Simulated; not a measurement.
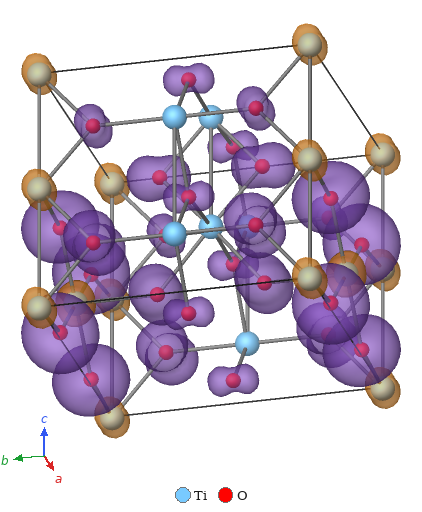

Figure 1: Ti₇O₁₆ (cell charge −1, with a compensating background) (cell with a defect). Isosurfaces of the spin density at +0.03 (orange) and −0.03 e/Å³ (purple), seen at an oblique angle. Sticks mark near contacts.

The SCF solution may not be the lowest one; PAW files of the earlier set (soft_1); spin-polarised.

Theory: DFT PBE, scalar-relativistic, plane waves, PAW.

The density is the valence pseudo-density of a PAW calculation; it isn't the true density close to the nuclei.

```cif
data_structure
_symmetry_space_group_name_H-M 'P 1'
_symmetry_Int_Tables_number 1
_cell_length_a 6.4912
_cell_length_b 6.4912
_cell_length_c 5.9200
_cell_angle_alpha 90.000
_cell_angle_beta 90.000
_cell_angle_gamma 90.000
_cell_volume 249.45
loop_
_atom_site_label
_atom_site_type_symbol
_atom_site_fract_x
_atom_site_fract_y
_atom_site_fract_z
_atom_site_occupancy
Ti1 Ti 0.50000 0.50000 0.98418 1
Ti2 Ti 0.00000 0.50000 0.25000 1
O1 O 0.19381 0.50000 0.00077 1
O2 O 0.00000 0.19983 0.25000 1
O3 O 0.80619 0.50000 0.00077 1
O4 O 0.00000 0.80017 0.25000 1
Ti3 Ti 0.50000 0.50000 0.51582 1
Ti4 Ti 0.00000 0.50000 0.75000 1
O5 O 0.19381 0.50000 0.49923 1
O6 O 0.00000 0.19891 0.75000 1
O7 O 0.80619 0.50000 0.49923 1
O8 O 0.00000 0.80109 0.75000 1
Ti5 Ti 0.00000 0.00000 0.99519 1
O9 O 0.71254 0.00000 0.02571 1
O10 O 0.50000 0.69797 0.25000 1
O11 O 0.28746 0.00000 0.02571 1
O12 O 0.50000 0.30203 0.25000 1
Ti6 Ti 0.00000 0.00000 0.50481 1
Ti7 Ti 0.50000 0.00000 0.25000 1
O13 O 0.71254 0.00000 0.47429 1
O14 O 0.50000 0.68947 0.75000 1
O15 O 0.28746 0.00000 0.47429 1
O16 O 0.50000 0.31053 0.75000 1
```

**Describe the spin distribution.**

The largest spin moments sit on O: −0.4 μB (×4) in one cell of 23 atoms, with smaller moments on other sites: Ti (up to +0.06 μB) and O (up to −0.21 μB): parallel moments on the main sites in this solution. The cell of the calculation (23 atoms) carries 2.7 μB of net spin moment.

Cost: the PBE relaxation behind this (23 atoms in its input) took 3.3 min on 4 threads of Arm Neoverse V2, with a peak memory of 1.8 GiB. Command: `dft run input.yaml --threads 4 --pin off --max-ram 10240MiB --backend cpu --events-out ev --progress --plain --runs-dir out`. The host was shared, so the time is rough. The program was a development build.
